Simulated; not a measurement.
# Single-point calculation, with input and output: KNi$_{2}$S$_{2}$

- system: KNi$_{2}$S$_{2}$ (I4/mmm, 5 atoms in the cell)
- method: DFT LDA, scalar-relativistic, plane waves, PAW, spin-polarised

The structure derives from an entry of the Crystallography Open Database. It belongs to a series of runs on one base structure; here: input drawn at random. Figures and captions count atoms from 1; the log counts them from 0 in places.

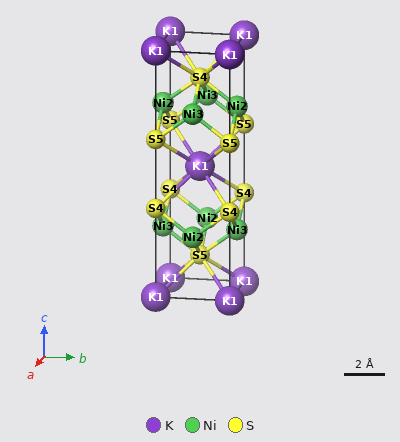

Figure 1. The structure (ball-and-stick view of the cell 2 times as large as that of the calculation, set on its symmetry axes, seen slightly off an axis; atoms are numbered from 1 in the order of the input).

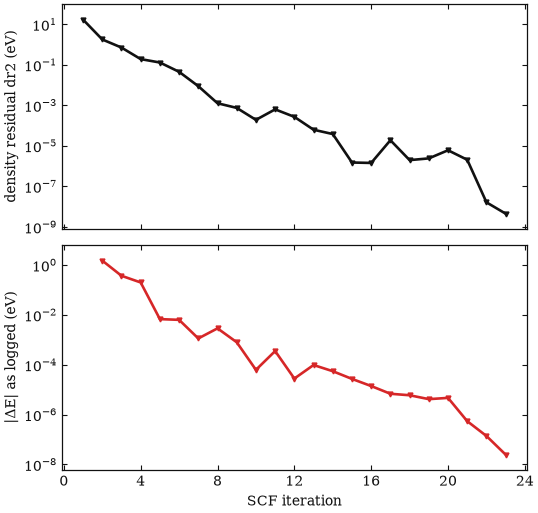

Figure 2. Convergence of the self-consistent field: density residual dr2 and size of the energy change against the SCF iteration. The residual falls unevenly and jumps up by a factor of two or more 3 times on the way down.

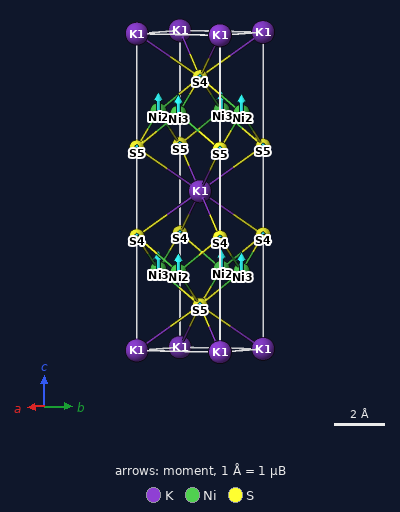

Figure 3. Magnetic moments of the sites as teal arrows (ball-and-stick view of the cell 2 times as large as that of the calculation, set on its symmetry axes, seen at an oblique angle; atoms are numbered from 1 in the order of the input); small moments hardly show. The run is collinear, so the axis drawn is arbitrary. Site moments: Ni2, Ni3 (0.82 μB); S4, S5 (0.16 μB). They are counted near the atoms and needn't add up to the moment of the cell.

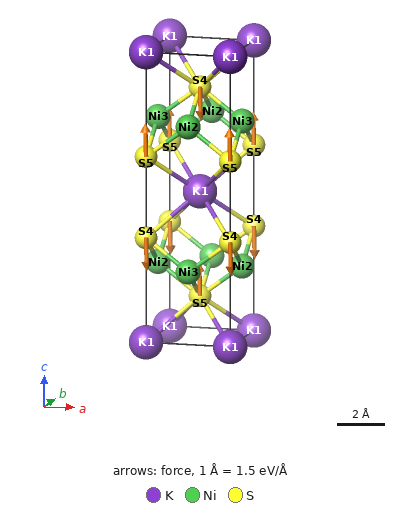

Figure 4. Forces on the atoms as orange arrows (ball-and-stick view of the cell 2 times as large as that of the calculation, set on its symmetry axes, seen slightly off an axis; atoms are numbered from 1 in the order of the input); the smallest are left out. The largest act on S4, S5 (2.18 eV/Å). 

The input and output of the run follow.

The input:
```yaml
crystal:
  lattice:
    - [-1.8955, 1.8955, 6.4145]
    - [1.8955, -1.8955, 6.4145]
    - [1.8955, 1.8955, -6.4145]
  atoms:
    - { symbol: K, position: [0.0, 0.0, 0.0] }
    - { symbol: Ni, position: [0.75, 0.25, 0.5], spin: 1.07 }
    - { symbol: Ni, position: [0.25, 0.75, 0.5], spin: 1.07 }
    - { symbol: S, position: [0.36, 0.36, 0.0], spin: 0.21 }
    - { symbol: S, position: [0.64, 0.64, 0.0], spin: 0.21 }
basis:
  ecutwfc: 420
  precision: f64
kpoints:
  mp_grid: { grid: [2, 1, 3] }
hamiltonian:
  xc: lda
scf:
  occupations: { method: gaussian, width: 0.1 }
  lower_state_search: "off"
  eigensolver: { kind: davidson }
  max_iter: 95
output:
  forces: true
  stress: true
  eigenvalues: true
  populations: true
magnetization:
  spin_polarized: true
```

Launched with:
```bash
dft run input.yaml --threads 1 --pin off --max-ram 1331MiB --backend cpu --events-out ev --progress --plain --runs-dir out
```

Log:
```
Warning: crystal.symmetry: narrowed to the stabiliser of the k-point mesh — unitary ops 16 → 2; excluded 14 operations that carry a point of the 2×1×3 mesh (shift [0, 0, 0]) off the mesh (the run samples exactly the mesh kpoints.mp_grid names, as under crystal.symmetry.detect: false, and its converged state has the mesh's symmetry, not the crystal's; ε∞, the Born charges and the force constants of a linear response (`dielectric:` by the response, `phonons.method: dfpt`) are averaged over those of the crystal's operations that the state keeps within a tolerance, where `mesh_tensors`, `unaveraged_element` or `gamma_mean_max_change_ev_ang2` stands beside them; a row that `dielectric.field_direction` solves alone is averaged likewise, with nothing beside; a Γ-centred mesh of equal divisions is mapped onto itself by every operation and keeps the whole group, as does a half-shifted one under kpoints.further_shifts: images)
basis.fft_grid_basis auto: the FFT boxes are laid along the combinations [[1, 0, 1], [0, 1, 1], [0, 0, 1]] of the cell's own vectors, 3.791, 3.791 and 6.952 Å long. The dense box has 27×27×48 points. Along the cell's own vectors, as sized, it would have 48×48×48, 3.16 times as many. Of the 16 symmetry operations that the crystal satisfies within crystal.symmetry.tolerance (time reversal apart; of a slab, those that keep its plane) the dense box along the cell's own vectors carries 16, and the one as laid loses 12 of those. basis.fft_grid_basis: typed keeps the cell's own vectors: state it where this run's energies or levels are differenced outside the engine with another run's, or held beside a run that keeps those vectors.
Engine: dft, x86_64-unknown-linux-gnu
Pseudopotentials: kind: paw
Pseudopotential: K, paw, valence charge 9, recommended cutoff 420 eV (normal), K.paw
Pseudopotential: Ni, paw, valence charge 18, recommended cutoff 420 eV (normal), Ni.paw
Pseudopotential: S, paw, valence charge 6, recommended cutoff 420 eV (normal), S.paw
Functional definition: SPW92
  exchange = slater_x
  correlation = pw_c
Crystal: 5 atoms, lattice volume = 92.187 Å³
Basis set: ecut = 420 eV, 1817 PW (Γ), FFT grids on a1+a3, a2+a3, a3
Bands: 36, of which v1, the nominal top of the filled ones, is band 29 counted from 1 (28 counted from 0)
Symmetry: 2 space group operations
k-points: 4 of 6
Non-local potential: K, projectors of the file, l = 0: 3, l = 1: 2, l = 2: 2
Non-local potential: Ni, projectors of the file, l = 0: 3, l = 1: 2, l = 2: 3, l = 3: 1
Non-local potential: S, projectors of the file, l = 0: 2, l = 1: 2, l = 2: 2
PAW form: soft (Blöchl's): semilocal exchange-correlation on the pseudo side does not see the compensation charge
PAW frozen core: K, regenerated for the run's functional, and the local potential with it (the file was generated under x = pbe(κ = 0.804, μ = 0.2195149727645171), c = pbe(β = 0.06672455060314922))
PAW frozen core: Ni, regenerated for the run's functional, and the local potential with it (the file was generated under x = pbe(κ = 0.804, μ = 0.2195149727645171), c = pbe(β = 0.06672455060314922))
PAW frozen core: S, regenerated for the run's functional, and the local potential with it (the file was generated under x = pbe(κ = 0.804, μ = 0.2195149727645171), c = pbe(β = 0.06672455060314922))
PAW one-centre angular grid: K, 110 points (default); XC on 64 Gauss nodes
PAW one-centre angular grid: Ni, 590 points (default); XC on 64 Gauss nodes
PAW one-centre angular grid: S, 110 points (default); XC on 64 Gauss nodes
Initial density: superposition of atomic densities (chi_scale 0.1, normalization cell, long waves kept (reshape's long-wave potential 0.06 eV rms))
Starting moments: Σ|m| = 2.56 μB on 4 of 5 sites
Initial wavefunctions: pseudopotential atomic-orbital guess
Functional: x = slater, c = lda
iter 1 solved again at ethr=2.89e-2 eV; its pass at ethr=1.00e-1 eV (dr2=1.65e1 eV) is discarded
SCF iter   1: F=—  HF=-14786.771706 eV  |F-HF|=—  |Δ(HF+E_count)|=         —  Δρ=1.15e-1 (↑3.38e-2 ↓1.15e-1)  dr2=1.69e1  dr2_m=1.71e0  M=1.096 μB ∫|m|=1.110 μB  β_m=0.30  ethr=2.89e-2  ⟨swp⟩=4.8  Hψ=1461  notcnv=0
preconditioner: auto → Kerker (q_TF=auto, 2.518 Å⁻¹)  [metal: Δε(μ)=0.017 eV  Ē_g=9.857 eV  σ=0.100 eV  W_gap=0.10  n_scr=24 (ndim 8)  ℏωp=24.2 eV  f_vac=0.000  D(μ)=7.17/eV (n_scr^D=78)]
spin=Collinear: Kerker preconditioning applied to the charge; magnetization (m = ρ↑ − ρ↓) channel mixes plain (no charge-response kernel on spin).
SCF iter   2: F=—  HF=-14785.269046 eV  |F-HF|=—  |Δ(HF+E_count)|=    1.50e0  Δρ=3.67e-2 (↑2.02e-2 ↓3.67e-2)  dr2=1.77e0  dr2_m=9.65e-2  M=2.208 μB ∫|m|=2.217 μB  β_m=1.00  ethr=2.89e-2  ⟨swp⟩=3.0  Hψ=633  notcnv=0
SCF iter   3: F=—  HF=-14784.899577 eV  |F-HF|=—  |Δ(HF+E_count)|=   3.69e-1  Δρ=2.20e-2 (↑1.21e-2 ↓2.20e-2)  dr2=7.05e-1  dr2_m=1.52e-1  M=1.784 μB ∫|m|=1.824 μB  β_m=0.30  ethr=3.11e-3  ⟨swp⟩=4.2  Hψ=703  notcnv=0  defer=4
SCF iter   4: F=—  HF=-14784.700909 eV  |F-HF|=—  |Δ(HF+E_count)|=   1.99e-1  Δρ=9.14e-3 (↑4.85e-3 ↓9.14e-3)  dr2=1.90e-1  dr2_m=1.28e-2  M=2.188 μB ∫|m|=2.215 μB  β_m=1.00  ethr=1.24e-3  ⟨swp⟩=5.5  Hψ=753  notcnv=0  defer=2
SCF iter   5: F=—  HF=-14784.694175 eV  |F-HF|=—  |Δ(HF+E_count)|=   6.73e-3  Δρ=5.17e-3 (↑4.77e-3 ↓5.17e-3)  dr2=1.29e-1  dr2_m=2.94e-4  M=2.203 μB ∫|m|=2.236 μB  β_m=1.00  ethr=3.33e-4  ⟨swp⟩=3.0  Hψ=560  notcnv=0
SCF iter   6: F=—  HF=-14784.687877 eV  |F-HF|=—  |Δ(HF+E_count)|=   6.30e-3  Δρ=1.03e-2 (↑3.20e-3 ↓1.03e-2)  dr2=4.48e-2  dr2_m=3.06e-2  M=2.023 μB ∫|m|=2.065 μB  β_m=0.30  ethr=2.27e-4  ⟨swp⟩=5.1  Hψ=707  notcnv=0
SCF iter   7: F=—  HF=-14784.689003 eV  |F-HF|=—  |Δ(HF+E_count)|=   1.13e-3  Δρ=1.88e-3 (↑1.88e-3 ↓1.43e-3)  dr2=8.76e-3  dr2_m=8.06e-4  M=2.119 μB ∫|m|=2.158 μB  β_m=1.00  ethr=7.85e-5  ⟨swp⟩=3.0  Hψ=586  notcnv=0
SCF iter   8: F=—  HF=-14784.691878 eV  |F-HF|=—  |Δ(HF+E_count)|=   2.87e-3  Δρ=1.36e-3 (↑6.03e-4 ↓1.36e-3)  dr2=1.26e-3  dr2_m=2.08e-4  M=2.107 μB ∫|m|=2.148 μB  β_m=0.30  ethr=1.54e-5  ⟨swp⟩=3.0  Hψ=621  notcnv=0
SCF iter   9: F=—  HF=-14784.692675 eV  |F-HF|=—  |Δ(HF+E_count)|=   7.96e-4  Δρ=9.00e-4 (↑4.89e-4 ↓9.00e-4)  dr2=7.43e-4  dr2_m=6.18e-5  M=2.112 μB ∫|m|=2.153 μB  β_m=1.00  ethr=2.21e-6  ⟨swp⟩=3.2  Hψ=555  notcnv=0
SCF iter  10: F=—  HF=-14784.692737 eV  |F-HF|=—  |Δ(HF+E_count)|=   6.22e-5  Δρ=4.67e-4 (↑2.85e-4 ↓4.67e-4)  dr2=1.91e-4  dr2_m=3.95e-5  M=2.111 μB ∫|m|=2.152 μB  β_m=0.30  ethr=1.30e-6  ⟨swp⟩=3.1  Hψ=548  notcnv=0
SCF iter  11: F=—  HF=-14784.693089 eV  |F-HF|=—  |Δ(HF+E_count)|=   3.52e-4  Δρ=7.75e-4 (↑2.66e-4 ↓7.75e-4)  dr2=6.29e-4  dr2_m=8.88e-5  M=2.120 μB ∫|m|=2.162 μB  β_m=1.00  ethr=3.36e-7  ⟨swp⟩=3.8  Hψ=626  notcnv=0
SCF iter  12: F=—  HF=-14784.693117 eV  |F-HF|=—  |Δ(HF+E_count)|=   2.78e-5  Δρ=3.06e-4 (↑3.06e-4 ↓3.02e-4)  dr2=2.69e-4  dr2_m=1.38e-6  M=2.120 μB ∫|m|=2.162 μB  β_m=0.30  ethr=3.36e-7  ⟨swp⟩=2.8  Hψ=536  notcnv=0
SCF iter  13: F=—  HF=-14784.693214 eV  |F-HF|=—  |Δ(HF+E_count)|=   9.71e-5  Δρ=3.70e-4 (↑1.22e-4 ↓3.70e-4)  dr2=6.22e-5  dr2_m=4.53e-5  M=2.112 μB ∫|m|=2.155 μB  β_m=0.30  ethr=3.36e-7  ⟨swp⟩=3.2  Hψ=548  notcnv=0
SCF iter  14: F=—  HF=-14784.693268 eV  |F-HF|=—  |Δ(HF+E_count)|=   5.48e-5  Δρ=2.20e-4 (↑6.42e-5 ↓2.20e-4)  dr2=3.81e-5  dr2_m=1.11e-5  M=2.114 μB ∫|m|=2.157 μB  β_m=0.30  ethr=1.09e-7  ⟨swp⟩=3.0  Hψ=540  notcnv=0
iter 15 solved again at ethr=2.57e-9 eV; its pass at ethr=6.68e-8 eV (dr2=1.47e-6 eV) is discarded
SCF iter  15: F=—  HF=-14784.693295 eV  |F-HF|=—  |Δ(HF+E_count)|=   2.69e-5  Δρ=5.91e-5 (↑5.91e-5 ↓3.44e-5)  dr2=1.50e-6  dr2_m=1.20e-6  M=2.116 μB ∫|m|=2.159 μB  β_m=1.00  ethr=2.57e-9  ⟨swp⟩=4.0  Hψ=1154  notcnv=0
SCF iter  16: F=—  HF=-14784.693309 eV  |F-HF|=—  |Δ(HF+E_count)|=   1.39e-5  Δρ=7.65e-5 (↑5.13e-5 ↓7.65e-5)  dr2=1.43e-6  dr2_m=2.75e-6  M=2.117 μB ∫|m|=2.161 μB  β_m=1.00  ethr=2.57e-9  ⟨swp⟩=3.5  Hψ=567  notcnv=0
SCF iter  17: F=—  HF=-14784.693316 eV  |F-HF|=—  |Δ(HF+E_count)|=   6.82e-6  Δρ=1.29e-4 (↑4.29e-5 ↓1.29e-4)  dr2=1.89e-5  dr2_m=1.88e-6  M=2.116 μB ∫|m|=2.159 μB  β_m=0.30  ethr=2.51e-9  ⟨swp⟩=4.4  Hψ=715  notcnv=0
Mixer restart at iter 17: flushing history
spin-set hold released at iteration 17 (settled: charge residual and site-moment steps within their bounds): the magnetisation degrees of freedom join the quasi-Newton model from the next iteration; the mixer history was flushed
SCF iter  18: F=—  HF=-14784.693322 eV  |F-HF|=—  |Δ(HF+E_count)|=   5.95e-6  Δρ=8.39e-5 (↑3.22e-5 ↓8.39e-5)  dr2=1.97e-6  dr2_m=2.72e-6  M=2.119 μB ∫|m|=2.162 μB  β_m=0.35  ethr=2.51e-9  ⟨swp⟩=4.1  Hψ=763  notcnv=0
SCF iter  19: F=—  HF=-14784.693326 eV  |F-HF|=—  |Δ(HF+E_count)|=   4.15e-6  Δρ=6.01e-5 (↑6.01e-5 ↓1.51e-5)  dr2=2.40e-6  dr2_m=8.67e-7  M=2.118 μB ∫|m|=2.162 μB  β_m=0.39  ethr=2.51e-9  ⟨swp⟩=4.0  Hψ=735  notcnv=0
SCF iter  20: F=—  HF=-14784.693331 eV  |F-HF|=—  |Δ(HF+E_count)|=   4.66e-6  Δρ=1.34e-4 (↑4.91e-5 ↓1.34e-4)  dr2=6.04e-6  dr2_m=6.66e-6  M=2.121 μB ∫|m|=2.164 μB  β_m=0.66  ethr=2.51e-9  ⟨swp⟩=3.6  Hψ=649  notcnv=0
SCF iter  21: F=—  HF=-14784.693331 eV  |F-HF|=—  |Δ(HF+E_count)|=   5.42e-7  Δρ=7.08e-5 (↑2.28e-5 ↓7.08e-5)  dr2=2.05e-6  dr2_m=1.68e-6  M=2.121 μB ∫|m|=2.165 μB  β_m=0.68  ethr=2.51e-9  ⟨swp⟩=3.2  Hψ=571  notcnv=0
iter 22 did not close the SCF: its close was put off for a magnetic moment that had not settled (scf_convergence_deferred on its scf_iter line)
SCF iter  22: F=-14784.693331 eV  HF=-14784.693331 eV  |F-HF|=9.05e-9  |Δ(HF+E_count)|=   1.38e-7  Δρ=8.58e-6 (↑5.56e-6 ↓8.58e-6)  dr2=1.63e-8  dr2_m=4.10e-8  M=2.122 μB ∫|m|=2.166 μB  β_m=0.84  ethr=2.51e-9  ⟨swp⟩=3.5  Hψ=587  notcnv=0
SCF iter  23: F=-14784.693331 eV  HF=-14784.693331 eV  |F-HF|=3.29e-9  |Δ(HF+E_count)|=   2.46e-8  Δρ=1.59e-6 (↑1.41e-6 ↓1.59e-6)  dr2=4.49e-9  dr2_m=4.03e-10  M=2.122 μB ∫|m|=2.166 μB  ethr=2.87e-11  ⟨swp⟩=4.9  Hψ=868  notcnv=0
SCF 1 converged in 23 iterations: F = -14784.693331 eV  dr2 = 4.49e-9
  Residual-converged pass: ⟨swp⟩=2.0  Hψ=396  notcnv=0  max |occ|·‖R‖ = 6.2e-6 eV (tolerance 6.7e-6 eV)  dr2=4.52e-9  dr2_m=4.01e-10  dr2_onsite=1.24e-9  max |Δocc| = 4.3e-9
  greatest PAW one-centre occupation: 1.002 electrons in one spin orbital (limit 2), on the Ni atom at site 2 (counted from 0), in its partial waves of l = 1
SCF converged after 23 iterations
Magnetization: 2.1220 μB (29.5610 up, 27.4390 down)
Absolute magnetization: 2.1657 μB (∫|ρ↑−ρ↓|, with the PAW one-centre terms)
Spin contamination: 0.0082 ħ² per cell (⟨S²⟩ above its minimum at these occupations)
Per-site moments (μB) at R_I (Å): [(0.013475416494228246, 1.3310188081938166), (0.8188169287535344, 0.9747906073696432), (0.8188169287535343, 0.9747906073696432), (0.15791343924883391, 0.9747906073696432), (0.1579134392488339, 0.9747906073696432)]
Free energy (F): -14784.693331 eV
Harris-Foulkes:  -14784.693331 eV  (|F-HF|=3.29e-9)
Internal energy: -14784.663525 eV  (E = F + TS)
E sigma→0 (E₀):  -14784.678428 eV
Entropy (-TS):   -0.029807 eV (-5.961 meV/atom)
Fermi energy:    8.697734 eV
--- Per-component energies (eV) ---
  E_band       = -942.834640
  E_kinetic    = 1031.838602
  E_local      = -12270.910568  (includes V_loc(G=0)·N_el)
  E_nonlocal   = 1362.354710
  E_hartree    = 5297.998380
  E_xc         = -491.826409
  E_vxc        = -554.381923  (∫ρ·V_xc dr)
  E_paw        = -5014.872222  (= ΣΔE_a)
  E_vpaw       = -1107.724713  (= ΣTr[D̂ρ^β])
  E_aug_tail   = 0.000908  (compensation charges beyond the density's cutoff)
  E_ewald      = -4700.679060
  E_core_change = 1.432136  (= ΣΔE_core)
  E_smearing   = -0.029807  (= −TS)
  E_closure    = 0.000000  (closes the sum)
  Σ components = -14784.693331   (vs F -14784.693331, Δ=0.00e0)
--- Forces (eV/Å), atoms counted from 1 ---
  atom   1  K      0.00000000     0.00000000     0.00000000
  atom   2  Ni    -0.00352547    -0.05652188    -0.07818998
  atom   3  Ni     0.00352547     0.05652188     0.07818998
  atom   4  S      0.10057008    -0.16493731    -2.17553844
  atom   5  S     -0.10057008     0.16493731     2.17553844
  max |Σ_I F_I| component: 0.00e0 eV/Å
--- Stress (GPa, compression-positive) ---
       -9.918482       0.255749      -0.444686
        0.255749      -9.985302       0.849113
       -0.444684       0.849112     -11.039670
  P = ⅓ Tr σ = -10.3145 GPa (-103.145 kbar)
--- Band table (eV; the first three rows and the last of 8) ---
  k-point 0 ↑: bands = ["-94.1258", "-94.1175", "-54.9987", "-54.9714", "-54.9630", "-54.9480", "-54.9131", "-54.8873", "-21.2649", "-5.3620", "-5.2962", "-4.8845", "-4.8837", "-3.9434", "2.6956", "4.2633", "4.4035", "4.4098", "5.0984", "5.1188", "5.4192", "6.6052", "6.7509", "7.3497", "7.4528", "7.4933", "7.6847", "8.6872", "8.9651", "8.9791", "10.2962", "11.9938", "12.5852", "13.2386", "14.1256", "15.0998"]
  k-point 1 ↑: bands = ["-94.1227", "-94.1206", "-55.0010", "-54.9695", "-54.9563", "-54.9550", "-54.9051", "-54.8961", "-21.2279", "-5.3079", "-5.0957", "-4.9702", "-4.3158", "-4.1586", "2.9420", "3.2776", "4.1690", "4.5488", "4.5800", "5.1917", "5.9372", "6.2487", "6.3033", "6.3227", "6.8815", "6.9509", "7.5714", "7.8921", "7.9638", "8.1351", "12.2891", "12.8711", "13.1864", "13.6862", "14.9278", "15.2793"]
  k-point 2 ↑: bands = ["-94.1216", "-94.1216", "-54.9770", "-54.9767", "-54.9615", "-54.9610", "-54.9033", "-54.9032", "-21.2394", "-5.5816", "-4.9779", "-4.8442", "-4.4630", "-4.1478", "3.0333", "3.2138", "4.3521", "4.6661", "4.7065", "4.7271", "6.3381", "6.3449", "6.5040", "6.5519", "6.6432", "6.6715", "8.1488", "8.2636", "8.4381", "8.6338", "11.7685", "12.5337", "13.0916", "14.3947", "14.4639", "15.0306"]
  k-point 3 ↓: bands = ["-93.1611", "-93.1573", "-54.0427", "-54.0423", "-54.0222", "-54.0153", "-54.0018", "-53.9702", "-21.2315", "-5.3530", "-5.0648", "-4.9381", "-4.2771", "-3.9707", "3.3784", "3.7058", "4.4029", "4.8364", "4.8878", "5.2675", "6.6640", "7.0149", "7.2692", "7.3786", "7.6312", "7.6881", "8.5312", "8.6361", "8.9078", "9.1324", "12.5862", "12.7985", "13.8548", "14.1645", "14.5251", "15.1739"]
--- Löwdin populations: 5 sites ---
  site symbol       q [e]    m [muB]
     0      K      8.2753     0.0090
     1     Ni     17.4148     0.7778
     2     Ni     17.4148     0.7778
     3      S      6.6415     0.2896
     4      S      6.6415     0.2896
  spilling = 0.010742 (of n_electrons = 57.000000)
```

File populations.tsv:
```
# site	symbol	l	j	q_up	q_dn
# orbitals = lowdin
# n_electrons = 57.000000
# spilling = 0.010742
0	K	0_3S	-	0.993962	0.993896
0	K	0_4S	-	0.153699	0.146363
0	K	1_3P	-	2.994492	2.992858
1	Ni	0_3S	-	0.997941	0.997960
1	Ni	0_4S	-	0.294217	0.292143
1	Ni	1_3P	-	2.999173	2.998862
1	Ni	2_3D	-	4.804965	4.029515
2	Ni	0_3S	-	0.997941	0.997960
2	Ni	0_4S	-	0.294217	0.292143
2	Ni	1_3P	-	2.999173	2.998862
2	Ni	2_3D	-	4.804965	4.029515
3	S	0_3S	-	0.904870	0.897005
3	S	1_3P	-	2.560638	2.278941
4	S	0_3S	-	0.904870	0.897005
4	S	1_3P	-	2.560638	2.278941
```

Summary:

```csv
quantity,value
outcome,converged
space group (tolerance 0.01 Å),I4/mmm (139)
electrons treated,57
free energy,−14784.6933 eV
Fermi energy,8.698 eV
gap on the k-point mesh,none (metallic)
net moment of the cell,2.12 μB
integrated absolute moment,2.17 μB
pressure,−10.31 GPa
largest force (length of the vector),2.184 eV/Å
hardware,"1 thread of an x86-64 CPU, shared host"
wall time,10 s
peak memory,0.34 GiB
```

Notes:

The k-point mesh is coarse (a preliminary or cheap run), so energies and forces are approximate. The program warns: the k-point mesh lowers the symmetry that the run can use.
